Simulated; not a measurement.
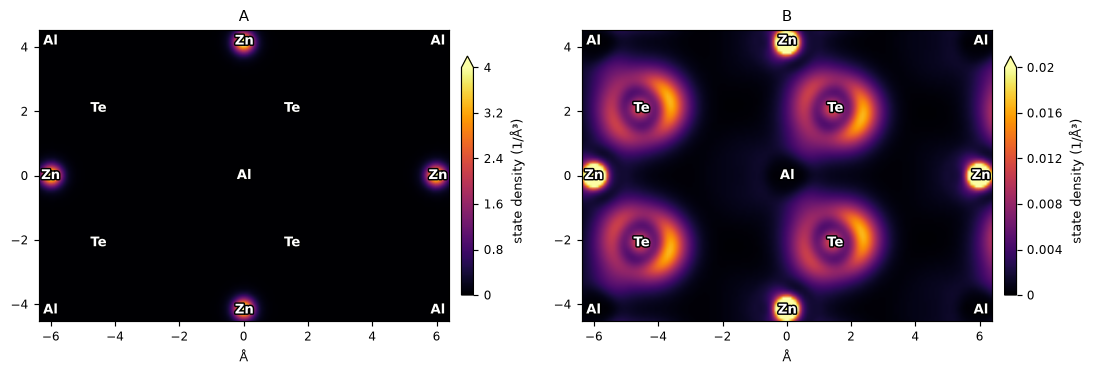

Al₂ZnTe₄: densities of the states in two energy windows, on the (110) plane of the conventional cell.

Space group I-4; not relaxed (largest force 0.8 eV/Å); the calculation finds a residual pressure of about 4 GPa at this fixed cell. Spin-orbit coupling, left out here, splits and shifts the levels of such heavy elements, by tenths of an eV up to several eV.

These are results of DFT r2SCAN, scalar-relativistic, plane waves, PAW, not measurements.

Core electrons are frozen (PAW), so the fields are smoothed inside the atomic spheres.

**The windows, about the valence-band maximum, are −7.07 to −6.83 eV and −0.6 to 0.0 eV. Which panel shows which?**

Panel A: −7.07 to −6.83 eV, a separate group of bands, mainly Zn 3d (95 %).
Panel B: −0.6 to 0.0 eV, the top of the valence band, mainly Te 5p (95 %).
The characters are Löwdin shares on a minimal set of atomic orbitals.

Cost: of two timed runs behind this (inputs of 7 atoms), the shorter needed 70 s of wall time and the longer 2.5 min, on 2 threads of Arm Neoverse N1. The hosts were shared, and the program was a development build.
